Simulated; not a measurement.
# Single-point calculation of Cd$_{7}$Se$_{8}$ (charge −2) (part 2 of 2)

Cd$_{7}$Se$_{8}$ (defect cell, 15 atoms in the cell, total charge −2); DFT PBE, scalar-relativistic, plane waves, PAW, no spin polarisation; cutoff 420 eV, 4×4×4 k-mesh, Gaussian smearing of 0.05 eV. The structure derives from an entry of the Crystallography Open Database. It belongs to a series of runs on one base structure; here: half-way along the straight path, unrelaxed.

Geometry of the input (Å; fractional positions):
```
2.1919  -3.7965  7.1529
2.1919  -3.7965  -7.1529
4.3838  7.5930  0.0000
Cd 0.6665  0.6646  0.3207
Cd 0.1714  0.1789  0.8367
Cd 0.6619  0.6686  0.8441
Cd 0.3725  0.1068  0.2500
Cd 0.0958  0.5938  0.1793
Cd 0.5678  0.0745  0.6559
Cd 0.0847  0.5922  0.6633
Se 0.8459  0.4658  0.3268
Se 0.3584  0.9844  0.3277
Se 0.8546  0.4773  0.8348
Se 0.3598  0.9864  0.8433
Se 0.7806  0.9067  0.1723
Se 0.2691  0.3890  0.1732
Se 0.7698  0.8925  0.6652
Se 0.2665  0.3931  0.6567
```

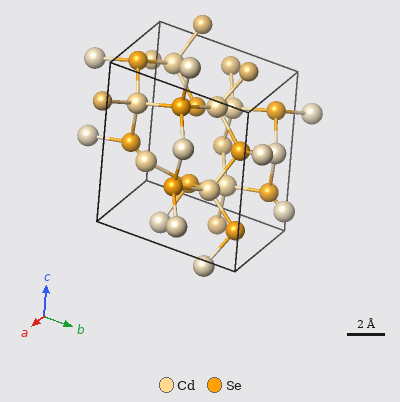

*The structure as given in the input (ball-and-stick view of the cell of the calculation, seen slightly off an axis; neighbours outside the cell are drawn fainter).*

Output, continued
```
  k-point 1: bands = ["-102.2313", "-96.3324", "-96.2826", "-95.7053", "-95.6982", "-95.4355", "-95.3930", "-65.6546", "-62.2276", "-62.1025", "-57.4221", "-57.3940", "-57.3762", "-57.3753", "-57.3443", "-57.3227", "-56.7824", "-56.7822", "-56.7664", "-56.7597", "-56.7597", "-56.7453", "-56.5213", "-56.4973", "-56.4812", "-56.4783", "-56.4573", "-56.4307", "-46.4567", "-46.3700", "-46.1039", "-45.2814", "-45.2801", "-40.8610", "-40.8581", "-40.8448", "-40.8294", "-40.8269", "-40.7338", "-40.7265",
      "-40.6781", "-40.6734", "-40.6682", "-40.6602", "-40.6418", "-40.6408", "-40.6405", "-40.6309", "-40.5786", "-40.5753", "-40.5271", "-40.5065", "-40.4952", "-40.4535", "-40.4497", "-40.3986", "-40.3757", "-40.3641", "-40.0579", "-40.0575", "-39.9918", "-39.9875", "-39.9670", "-39.3323", "-39.3320", "-39.2529", "-39.2201", "-39.2043", "-11.7253", "-9.7909", "-9.6268", "-6.2746", "-6.2490", "-6.2393", "-6.0703", "-5.9882", "-5.8527", "-5.7282", "-5.4696", "-5.3377",
      "-4.5462", "-2.4447", "-2.3283", "-2.2974", "-2.2830", "-2.2552", "-2.2440", "-2.2318", "-2.1854", "-2.1735", "-2.1155", "-1.7889", "-1.7260", "-1.7143", "-1.6886", "-1.6676", "-1.6523", "-1.6357", "-1.6158", "-1.6061", "-1.5128", "-1.4733", "-1.4088", "-1.3782", "-1.3612", "-1.3279", "-1.3151", "-1.2959", "-1.2516", "-1.2099", "-1.1402", "1.2840", "1.5871", "2.1135", "2.2346", "2.5118", "2.6937", "3.0695", "3.5621", "3.7383",
      "4.2047", "4.3806", "4.5109", "4.6084", "4.6787", "4.7891", "4.9277", "5.0084", "5.1102", "5.3197", "5.5078", "5.5801", "5.7941", "6.2296", "6.5542", "6.9896", "8.0230", "8.5859", "8.7707", "9.0805", "9.3760", "9.8259", "10.0257", "10.3888", "10.7609", "10.8896", "11.1084", "11.3159", "11.4935", "11.9030", "12.0273", "12.0559", "12.4389", "12.5863", "12.6524", "12.8819", "12.9618", "13.1238", "13.2316", "13.3841",
      "13.5673", "13.6840"]
  k-point 2: bands = ["-102.2314", "-96.3324", "-96.2826", "-95.7053", "-95.6982", "-95.4355", "-95.3930", "-65.6554", "-62.2276", "-62.1025", "-57.4221", "-57.3940", "-57.3762", "-57.3753", "-57.3443", "-57.3227", "-56.7824", "-56.7822", "-56.7664", "-56.7597", "-56.7597", "-56.7453", "-56.5213", "-56.4973", "-56.4812", "-56.4784", "-56.4573", "-56.4307", "-46.4567", "-46.3700", "-46.1040", "-45.2814", "-45.2801", "-40.8610", "-40.8581", "-40.8448", "-40.8294", "-40.8269", "-40.7338", "-40.7265",
      "-40.6781", "-40.6734", "-40.6682", "-40.6602", "-40.6418", "-40.6408", "-40.6405", "-40.6309", "-40.5786", "-40.5753", "-40.5271", "-40.5065", "-40.4952", "-40.4535", "-40.4497", "-40.3986", "-40.3757", "-40.3641", "-40.0579", "-40.0575", "-39.9918", "-39.9875", "-39.9670", "-39.3323", "-39.3320", "-39.2529", "-39.2201", "-39.2043", "-11.7258", "-9.7908", "-9.6271", "-6.2615", "-6.2483", "-6.2345", "-6.0583", "-6.0128", "-5.8389", "-5.7463", "-5.4752", "-5.3375",
      "-4.5487", "-2.4265", "-2.3436", "-2.2964", "-2.2775", "-2.2600", "-2.2472", "-2.2366", "-2.1899", "-2.1666", "-2.1363", "-1.7889", "-1.7263", "-1.6993", "-1.6922", "-1.6729", "-1.6566", "-1.6376", "-1.6156", "-1.6073", "-1.5229", "-1.4601", "-1.4337", "-1.3832", "-1.3577", "-1.3326", "-1.3276", "-1.2915", "-1.2353", "-1.2122", "-1.1553", "1.3790", "1.8909", "2.2052", "2.3068", "2.5264", "2.7509", "3.1481", "3.4276", "3.8132",
      "3.9191", "4.0425", "4.2173", "4.5162", "4.6501", "4.7527", "4.8561", "4.9985", "5.0617", "5.2196", "5.4350", "5.5999", "5.6411", "6.1538", "6.5211", "7.3544", "8.2701", "9.1605", "9.2469", "9.4404", "9.5080", "9.6392", "10.4069", "10.5999", "10.9437", "11.0488", "11.2129", "11.4179", "11.4915", "11.7038", "11.8698", "11.9997", "12.1674", "12.3539", "12.5348", "12.5624", "12.7826", "12.9745", "13.1349", "13.3167",
      "13.4872", "13.5749"]
  k-point 35: bands = ["-102.2313", "-96.3324", "-96.2826", "-95.7053", "-95.6982", "-95.4355", "-95.3930", "-65.6549", "-62.2276", "-62.1025", "-57.4221", "-57.3940", "-57.3762", "-57.3753", "-57.3443", "-57.3227", "-56.7824", "-56.7822", "-56.7664", "-56.7597", "-56.7597", "-56.7453", "-56.5213", "-56.4973", "-56.4812", "-56.4783", "-56.4573", "-56.4307", "-46.4567", "-46.3700", "-46.1040", "-45.2814", "-45.2801", "-40.8610", "-40.8581", "-40.8448", "-40.8294", "-40.8269", "-40.7338", "-40.7265",
      "-40.6781", "-40.6734", "-40.6682", "-40.6602", "-40.6418", "-40.6408", "-40.6405", "-40.6309", "-40.5786", "-40.5753", "-40.5271", "-40.5065", "-40.4952", "-40.4535", "-40.4497", "-40.3986", "-40.3757", "-40.3641", "-40.0579", "-40.0575", "-39.9918", "-39.9875", "-39.9670", "-39.3323", "-39.3320", "-39.2529", "-39.2201", "-39.2043", "-11.7251", "-9.7910", "-9.6270", "-6.2557", "-6.2493", "-6.2156", "-6.0549", "-6.0185", "-5.8503", "-5.7558", "-5.4736", "-5.3424",
      "-4.5553", "-2.4259", "-2.3458", "-2.3053", "-2.2762", "-2.2565", "-2.2410", "-2.2352", "-2.1907", "-2.1662", "-2.1438", "-1.7596", "-1.7487", "-1.7100", "-1.6852", "-1.6687", "-1.6495", "-1.6209", "-1.6106", "-1.5955", "-1.5691", "-1.4510", "-1.4494", "-1.3851", "-1.3700", "-1.3637", "-1.3266", "-1.3220", "-1.2983", "-1.1840", "-1.1546", "1.8676", "1.9793", "2.2932", "2.5995", "2.7649", "2.8709", "2.9305", "3.3278", "3.4272",
      "3.5690", "4.0154", "4.2261", "4.4623", "4.5338", "4.7174", "4.8056", "4.9151", "5.0002", "5.1499", "5.3272", "5.3619", "5.5165", "5.8658", "6.3896", "8.2978", "8.7997", "8.9391", "9.1645", "9.6466", "9.9027", "10.0738", "10.3609", "10.4515", "10.6559", "10.7724", "11.0612", "11.2627", "11.5932", "11.6542", "11.9351", "12.1827", "12.2221", "12.3500", "12.5486", "12.7074", "12.7260", "12.8440", "12.9974", "13.0858",
      "13.3161", "13.6213"]
```

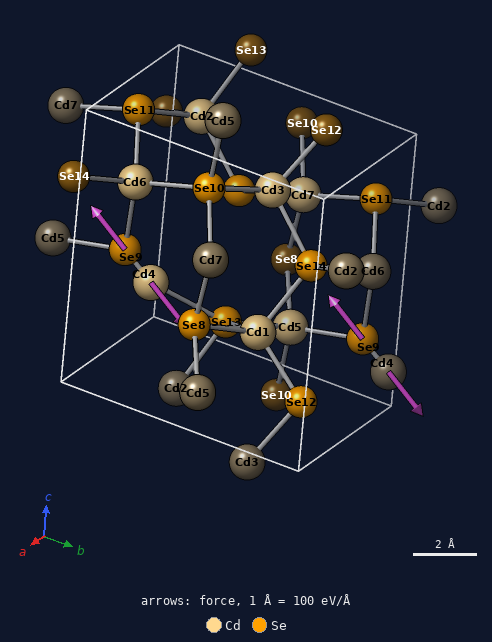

*Forces on the atoms as pink arrows (ball-and-stick view of the cell of the calculation, seen slightly off an axis; neighbours outside the cell are drawn fainter; atoms are numbered from 1 in the order of the input); the smallest are left out.*

The largest act on Cd4 (185.42 eV/Å); Se9 (184.32 eV/Å). The geometry is not a stationary point of this energy.

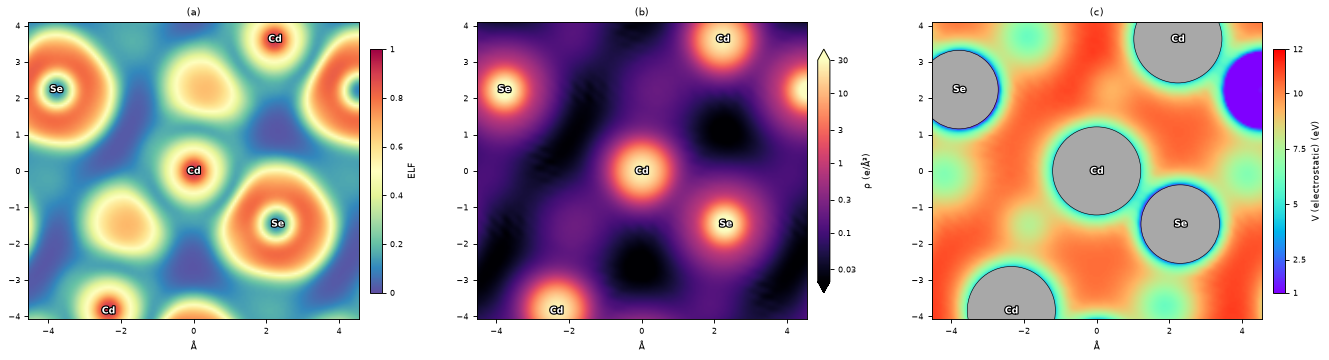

*(a) electron localisation function; (b) valence electron density; (c) electrostatic potential (local pseudopotential plus Hartree) felt by an electron on the (001) plane of the calculation cell. Grey discs, where drawn, cover atomic cores.*

The section cuts through Cd and Se sites. Away from the nuclei the density in this plane falls to 0.02 e/Å³ at its lowest. The strong features right at Cd lie inside the PAW spheres (semicore, d or f shells) and say nothing about bonding. Outside the cores the potential energy rises away from the atoms and is highest about 2.0 Å from the nearest atoms; outside the discs it spans about 10 eV, and its zero is arbitrary. In a PAW calculation such maps are meaningful between the atoms, not at the nuclei.

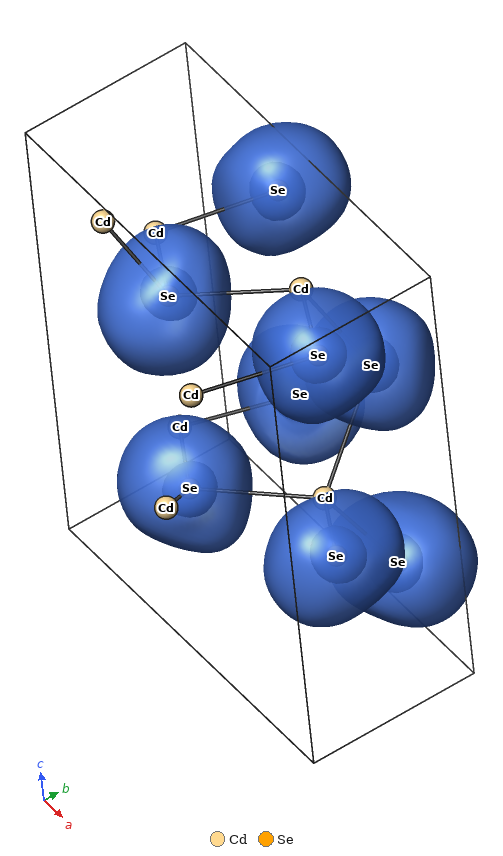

*Isosurface of the ELF at 0.65 (blue), seen slightly off an axis. Core shells and regions of very low density are left out. Sticks mark near contacts. The outline is the calculation cell.*

Values along some short contacts: Cd–Se (1.35 Å): the ELF is about 0.35 at the midpoint.

Summary

- outcome: converged
- electrons treated: 270
- free energy: −101486.6122 eV
- Fermi energy: 6.639 eV
- gap on the k-point mesh: 0.06 eV
- pressure: 26.91 GPa
- largest force (length of the vector): 185.418 eV/Å
- wall time: 2.6 min (CPU time 10 min)
- peak memory: 2.9 GiB

Hardware used: 4 threads of Arm Neoverse V1. The host was shared, and the program was a development build.
